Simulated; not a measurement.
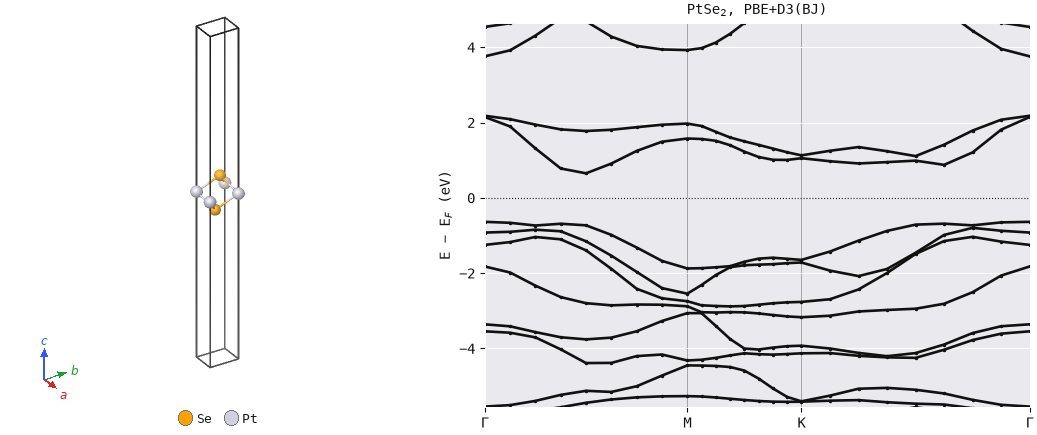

Band structure, beside the structure. Energies are counted from the Fermi level.

Structure: PtSe2 (slab), 3 atoms in the cell, strain along y +0.050, atoms relaxed.

DFT PBE+D3(BJ), scalar-relativistic, plane waves, PAW, no spin polarisation, 12×12×1 k mesh.

Q: Is there a gap? Give its size, its kind and where the band edges lie.

A: A semiconductor. The gap along this path is 1.29 eV and indirect, from the valence-band top at Γ to the conduction-band bottom between Γ and M; the smallest direct gap is 1.38 eV, between Γ and M. Points of the k mesh off the path narrow it to 1.21 eV.

Q: How many bands meet at the valence-band top?

A: The top valence level at Γ is a single band, not degenerate (spin aside).

Q: What are the direct gaps at M, K and Γ?

A: The direct gaps are 3.45 eV at M, 2.70 eV at K and 2.78 eV at Γ.

Q: How much do the top valence band and the lowest conduction band disperse along the path?

A: The top valence band spans 1.2 eV and the lowest conduction band 1.5 eV.

Spin-orbit coupling is left out, which matters for Pt.

Timing: the PBE+D3(BJ) relaxation behind this (3 atoms in its input) needed 67 s on 2 threads of Arm Neoverse V2, with a peak memory of 0.81 GiB. The command was `dft run input.yaml --threads 2 --pin off --max-ram 5120MiB --backend cpu --events-out ev --progress --plain --runs-dir out`. The host was shared, so the time is rough. The program was a development build.
